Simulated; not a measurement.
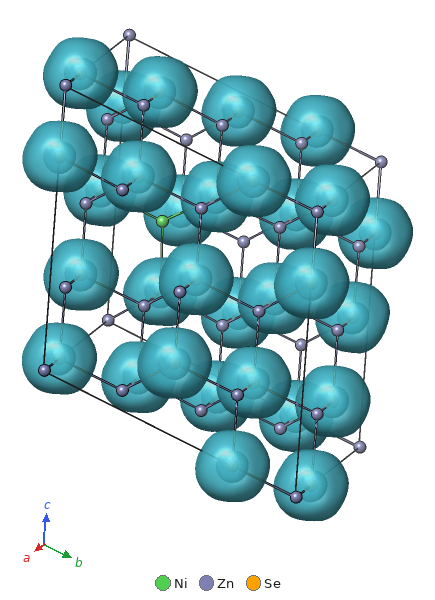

*Zn₁₅NiSe₁₆ (cell with a defect). Isosurface of the electron localisation function at 0.65 (cyan), seen slightly off an axis. Only the valence region is drawn (cores and ρ < 0.01 e/Å³ removed). Sticks mark near contacts.*

Spin-polarised.

Level of theory: DFT PBE, scalar-relativistic, plane waves, PAW.

Core electrons are frozen (PAW), and the valence fields are smoothed inside the atomic spheres.

Q: Identify the bonds, lone pairs and shells in this picture.

A: At this value the surface marks out 16 regions wrapped around Se (the valence shell of each), counted in one cell of 32 atoms. Any copies at cell faces, edges or corners count once. Along the contacts the grid gives the following. Ni–Se (2.40 Å): the ELF is about 0.50 at the midpoint. Zn–Se (2.48 Å): the ELF is about 0.60 at the midpoint.

Cost: the PBE relaxation behind this (32 atoms in its input) took 5.6 min of wall time on 4 threads of AMD EPYC 9R45 (Zen 5), with a peak memory of 4.4 GiB. The host was shared with other jobs. The program was a development build.
